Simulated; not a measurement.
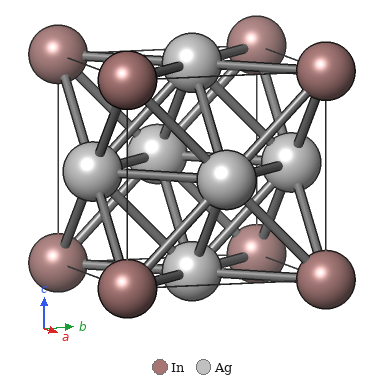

System: InAg₃, space group Pm-3m (No. 221). The picture shows the conventional cell.

The given structure:
```
CELL_PARAMETERS angstrom
4.13817 0.00000 0.00000
0.00000 4.13817 0.00000
0.00000 0.00000 4.13817
ATOMIC_POSITIONS crystal
In 0.00000 0.00000 0.00000
Ag 0.00000 0.50000 0.50000
Ag 0.50000 0.00000 0.50000
Ag 0.50000 0.50000 0.00000
```

Input of one of the runs behind the figure:
```
crystal:
  lattice:
    - [4.0963636743, 0.0, 0.0]
    - [0.0, 4.0963636743, 0.0]
    - [0.0, 0.0, 4.0963636743]
  atoms:
    - { symbol: In, position: [0.0, 0.0, 0.0] }
    - { symbol: Ag, position: [0.0, 0.5, 0.5] }
    - { symbol: Ag, position: [0.5, 0.0, 0.5] }
    - { symbol: Ag, position: [0.5, 0.5, 0.0] }
basis:
  ecutwfc: 420
kpoints:
  mp_grid: { grid: [10, 10, 10] }
hamiltonian:
  xc: pbesol
scf:
  occupations: { method: gaussian, width: 0.1 }
output:
  forces: true
  stress: true
  eigenvalues: true
```

Launched with:
```bash
dft run input.yaml --threads 1 --pin off --max-ram 2560MiB --backend cpu --events-out ev --progress --plain --runs-dir out
```

Computed with an electronic-structure code: third-order Birch-Murnaghan fit to density functional energies at scaled volumes of the given relaxed cell, shape and atoms relaxed at each volume (as far as symmetry leaves them free); energies count from the fitted minimum; plane waves with PAW datasets, Γ-centred k mesh. Level: PBEsol, no spin polarisation.

```tsv
setting	value
wave cutoff	420 eV
k mesh	10×10×10
occupations	Gaussian
smearing width	0.1 eV
```

What does the calculation give for the energy above the minimum against volume? The volume takes the values 15.590, 16.121, 16.653, 17.184, 17.716, 18.247, 18.779, 19.488 Å³/atom.

A third-order Birch–Murnaghan fit gives V0 = 17.72 Å³/atom, B0 = 104 GPa and B′ = 6.0. The energy above the minimum is 111.5 meV/atom at volume 15.590 Å³/atom and 46.1 meV/atom at 19.488 Å³/atom; the lowest computed point is at volume 17.716 Å³/atom (0.0 meV/atom), and no other minimum shows. The solid is metallic at every point.

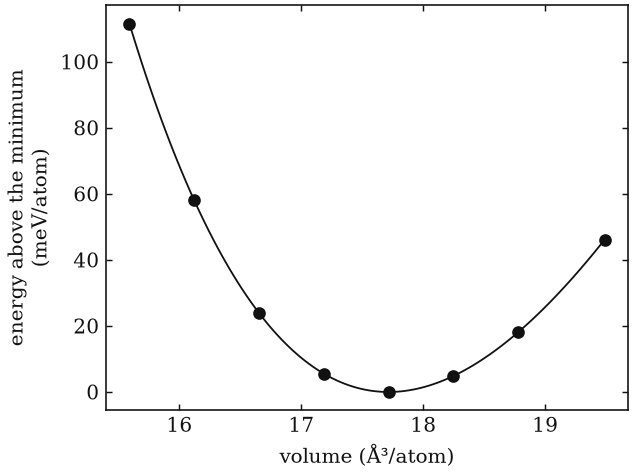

Wall time of the runs with 4 atoms in the input, where recorded: PBEsol single point (7 runs), 10 to 24 s each on one thread of Intel Xeon at 2.5 GHz (Skylake/Cascade Lake); PBEsol cell relaxation, 68 s on one thread of Arm Neoverse N1. The times give a sense of scale, and aren't a controlled comparison. The hosts were shared, so the times are rough. The program was a development build.
